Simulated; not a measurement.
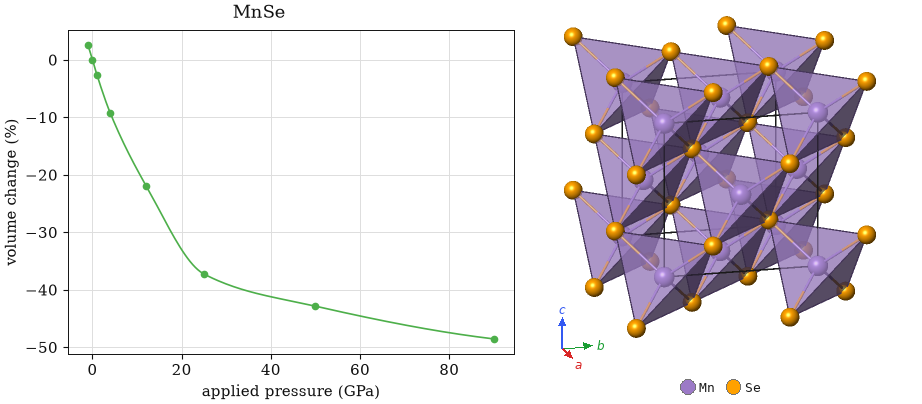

The picture above shows the volume change against applied pressure for MnSe, space group F-43m (No. 216). The conventional cell is drawn beside the plot.

Structure:
```
Mn Se
1.0
     0.00000    2.90560    2.90560
     2.90560    0.00000    2.90560
     2.90560    2.90560    0.00000
Mn Se
1 1
Direct
  0.00000 0.00000 0.00000
  0.75000 0.75000 0.75000
```

Calculation: volume, enthalpy and cell of a crystal along a series of hydrostatic pressures at zero temperature, keeping its symmetry; changes are against the given cell; the k mesh follows the cell and the gap; plane waves with PAW datasets, Γ-centred k mesh; energies extrapolated to zero smearing. Level: PBEsol, collinear spin.

wave cutoff 420 eV; occupations Gaussian; k mesh at zero pressure 12×12×12; smearing width at zero pressure 0.1 eV.

From this curve and the settings, what does the calculation give for the change of a, cell moment and enthalpy change at the same points?

The change of a falls from 0.84 % at applied pressure −1 GPa to −19.88 % at 90 GPa. The cell moment falls from 4.93 μB at applied pressure −1 GPa to 0.00 μB at 90 GPa; the moment is lost at 25 GPa, 50 GPa and 90 GPa. The enthalpy change rises from −0.16 eV/atom at applied pressure −1 GPa to 8.47 eV/atom at 90 GPa.

```tsv
applied pressure (GPa)	change of a (%)	cell moment (μB)	enthalpy change (eV/atom)
-1	0.84	4.93	-0.16
0	0.00	4.88	0.00
1	-0.88	4.80	0.15
4	-3.20	4.54	0.58
12	-7.90	3.75	1.61
25	-14.40	0.00	2.88
50	-17.02	0.00	5.16
90	-19.88	0.00	8.47
```

Note: another magnetic order may lie lower; far from the equilibrium volume; starting moments lost.

Time and hardware: 8 timed runs behind this (inputs of 2 atoms) needed 22 s to 3.3 min of wall time each (median 83 s), on 1 to 4 threads of Arm Neoverse V1. Of these: PBEsol cell relaxation, 22 s on 4 threads. Launch command of the longest: `dft run input.yaml --threads 1 --pin off --max-ram 2560MiB --backend cpu --events-out ev --progress --plain --runs-dir out`. The hosts were shared with other jobs. The program was a development build.
